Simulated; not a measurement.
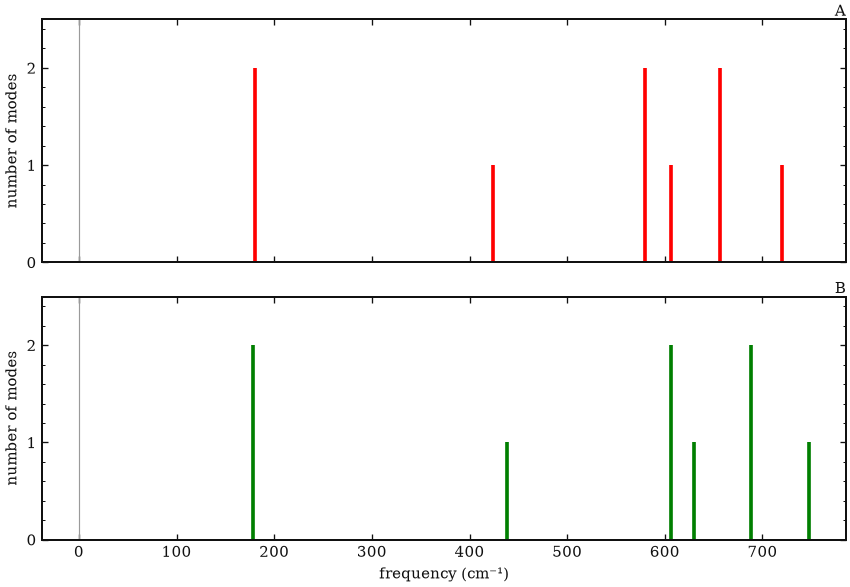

The figure compares two calculations of the zone-centre optical phonon frequencies (the three acoustic modes are left out). The first is for AlGaN₂, space group P3m1 (No. 156).

Structure:
```cif
data_structure
_symmetry_space_group_name_H-M 'P 1'
_symmetry_Int_Tables_number 1
_cell_length_a 3.1308
_cell_length_b 3.1308
_cell_length_c 5.0721
_cell_angle_alpha 90.000
_cell_angle_beta 90.000
_cell_angle_gamma 120.000
_cell_volume 43.06
loop_
_atom_site_label
_atom_site_type_symbol
_atom_site_fract_x
_atom_site_fract_y
_atom_site_fract_z
_atom_site_occupancy
Al1 Al 0.00000 0.00000 0.99956 1
Ga1 Ga 0.66667 0.33333 0.49709 1
N1 N 0.66667 0.33333 0.11157 1
N2 N 0.00000 0.00000 0.62818 1
```

Method: harmonic phonon frequencies at the zone centre with atoms at rest in the given cell, without the long-range term of polar modes, the three translations left out, imaginary frequencies are negative; plane waves with PAW datasets, Γ-centred k mesh. Level: PBE, no spin polarisation.

- wave cutoff: 420 eV
- k mesh: 12×12×6
- occupations: fixed
- pressure: 8 GPa
- phonon method: linear response

In the second, the cell is compressed by 3.0 % in volume, to 10.44 Å³/atom, with shape and atoms relaxed (pressure 15 GPa against 8).

Which of A and B is the second calculation, and what did the change do?

Answer. B. The highest mode rises from 719.6 to 748.0 cm⁻¹ (+3.9 %) and the lowest optical mode falls from 180.0 to 177.9 cm⁻¹ (−1.2 %). The shift of the highest mode amounts to a Grüneisen parameter of 1.27.

Of two timed runs behind this (PBE phonon), the shorter took 5.2 min of wall time and the longer 5.9 min, on one thread of Intel Xeon Platinum 8259CL (Skylake/Cascade Lake). Launch command: `dft run input.yaml --threads 1 --pin off --max-ram 3072MiB --backend cpu --events-out ev --progress --plain --runs-dir out`. The hosts were shared, and the program was a development build.
